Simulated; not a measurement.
# Single-point calculation of C10F (part 1 of 3)

System: C10F (slab, 11 atoms in the cell).
Method: DFT PBE, scalar-relativistic, plane waves, PAW, PAW set soft_1, spin-polarised.

The structure derives from a Materials Project entry.

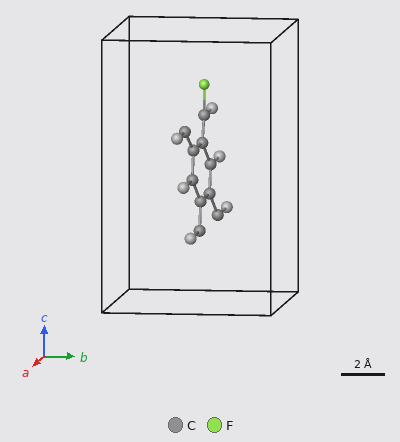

Fig. 1: The structure (ball-and-stick view of the cell of the calculation, with the vacuum cut short, seen slightly off an axis; neighbours outside the cell are drawn fainter). An atom can appear more than once, as a periodic image. Near neighbours in the periodic cell (some may lie outside the picture): C has 2 C at 1.24 to 1.42 Å; C has 3 C at 1.39 to 1.44 Å; C has 2 C at 1.24 to 1.39 Å and 1 F at 1.49 Å; F has 1 C at 1.49 Å.

The input
```yaml
crystal:
  lattice:
    - [4.2718357703, 0.0, 0.0]
    - [-2.1359178851, 8.6110540209, 0.0]
    - [0.0, 0.0, 21.7787999308]
  atoms:
    - { symbol: C, position: [0.1564123854, 0.9794914374, 0.183664849] }
    - { symbol: C, position: [0.823079052, 0.9794914374, 0.183664849] }
    - { symbol: C, position: [0.6461581041, 0.9589828748, 0.2397038392] }
    - { symbol: C, position: [0.3128247707, 0.9589828748, 0.2397038392] }
    - { symbol: C, position: [0.1338041524, 0.9383826664, 0.2956575825] }
    - { symbol: C, position: [0.8045778184, 0.9383824657, 0.2956575873] }
    - { symbol: C, position: [0.6222258765, 0.9176683135, 0.3518721991] }
    - { symbol: C, position: [0.2954417587, 0.9176683167, 0.3518721334] }
    - { symbol: C, position: [0.0947391196, 0.8987949362, 0.4030888276] }
    - { symbol: C, position: [0.8040520672, 0.8987942402, 0.4030892409] }
    - { symbol: F, position: [0.0947391196, 0.8987949362, 0.4715039839], spin: 1.0 }
basis:
  ecutwfc: 420
kpoints:
  mp_grid: { grid: [7, 3, 1] }
hamiltonian:
  xc: pbe
  pseudopotentials: { kind: paw, paw: { folder: soft_1 } }
scf:
  occupations: { method: gaussian, width: 0.1 }
output:
  forces: true
  eigenvalues: true
  populations: true
magnetization:
  spin_polarized: true
efield:
  axis: 3
  dipole_correction: true
  ramp_width: 0.04
```

Run on 1 thread of Intel Xeon @ 2.50GHz (Skylake/Cascade Lake), 189 GiB of memory available, shared host.

Launch command:
```bash
dft run input.yaml --threads 1 --pin off --max-ram 3072MiB --backend cpu --events-out ev --progress --plain --runs-dir out
```

Log
```
Engine: dft, x86_64-unknown-linux-gnu
Pseudopotentials: kind: paw
Pseudopotential: C, paw, valence charge 4, recommended cutoff 420 eV (normal), [file]
Pseudopotential: F, paw, valence charge 7, recommended cutoff 420 eV (normal), [file]
Functional definition: PBE
  parameter kappa = 0.804
  parameter beta = 0.06672455060314922
  exchange = pbe_x(kappa = kappa, mu = beta*pi^2/3)
  correlation = pbe_c(beta = beta)
Crystal: 11 atoms, lattice volume = 801.133 Å³
Basis set: ecut = 420 eV, 15631 PW (Γ), exchange–correlation on 60×120×300 points (8 copies of the dense FFT grid, shifted against one another)
Bands: 35, of which v1, the nominal top of the filled ones, is band 24 counted from 1 (23 counted from 0)
Symmetry: 1 space group operations
k-points: 11 of 21 (time reversal used)
Non-local potential: C, projectors of the file, l = 0: 2, l = 1: 2, l = 2: 1
Non-local potential: F, projectors of the file, l = 0: 2, l = 1: 2, l = 2: 1
PAW form: soft (Blöchl's): semilocal exchange-correlation on the pseudo side does not see the compensation charge
PAW one-centre angular grid: C, 110 points (default); XC on 64 Gauss nodes
PAW one-centre angular grid: F, 110 points (default); XC on 64 Gauss nodes
Initial density: superposition of atomic densities (neutral atoms: chi_scale 0, normalization atom)
Starting moments: Σ|m| = 1 μB on 1 of 11 sites
Initial wavefunctions: pseudopotential atomic-orbital guess
Functional: x = pbe(κ = 0.804, μ = 0.2195149727645171), c = pbe(β = 0.06672455060314922)
```
